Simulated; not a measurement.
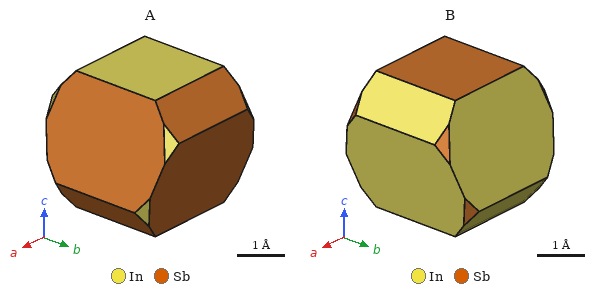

Computed Voronoi cells of the 2 sites of this structure, drawn to one scale and in one orientation; each face has the colour of the neighbour behind it.

InSb, space group I-4m2 (No. 119), a = 5.889 Å, b = 5.889 Å, c = 3.273 Å, α = 90.00°, β = 90.00°, γ = 90.00°

```csv
site,Wyckoff,x,y,z
In,2c,0.0000,0.5000,0.2500
Sb,2a,0.0000,0.0000,0.0000
```

Geometry: the structure of a calculation's input, shown in its standard cell.

Which cell belongs to which site?

A is In (10 faces above 1 % of the solid angle, 28.4 Å³, mostly facing Sb); B is Sb (10 faces above 1 % of the solid angle, 28.4 Å³, mostly facing In).

Run time: the r2SCAN single point behind this (2 atoms in its input) was stopped at its time limit after 45 s of wall time on one thread (processor not recorded). The program was a development build.
